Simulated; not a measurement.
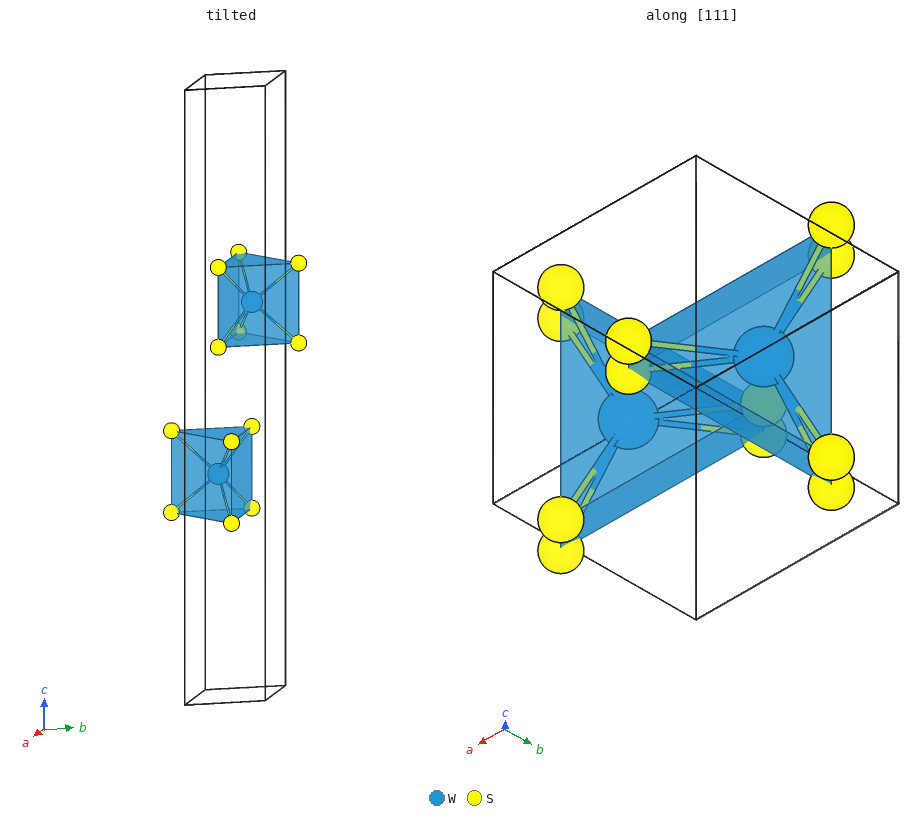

The figure gives a polyhedral picture of the atoms, viewed slightly off an axis and along [111]. The simulation cell is outlined; an atom on or near a face, edge or corner is repeated at each equivalent position. Some atoms of the next cells are drawn as well. Cell: a = 3.146 Å, b = 3.146 Å, c = 23.567 Å, α = 90.00°, β = 90.00°, γ = 120.00°.

The structure is one of WS2. The cell has 6 atoms, namely 2 W, 4 S. The polyhedra are WS6 trigonal prisms; they share edges. Around each W lie six S in a trigonal prismatic arrangement at about 2.4 Å. S sits among three W in a trigonal pyramidal arrangement at about 2.4 Å. Some metal-metal contacts may not be counted. The contacts within bonding distance build WS2 layers parallel to (001).

The model was built from a structure listed in the Materials Project. The cell was then strained or its atoms displaced on purpose. It was the input of a calculation with the program.

At this level of theory the cell isn't at rest (forces up to 1.5 eV/Å), so its distances can differ from those at equilibrium, the more so the softer the solid.

Run time: the PBEsol single point behind this (6 atoms in its input) took 16 s (wall time) on one thread of Intel Xeon Platinum 8488C (Sapphire Rapids), with a peak memory of 0.52 GiB. The host was shared with other jobs. The program was a development build.
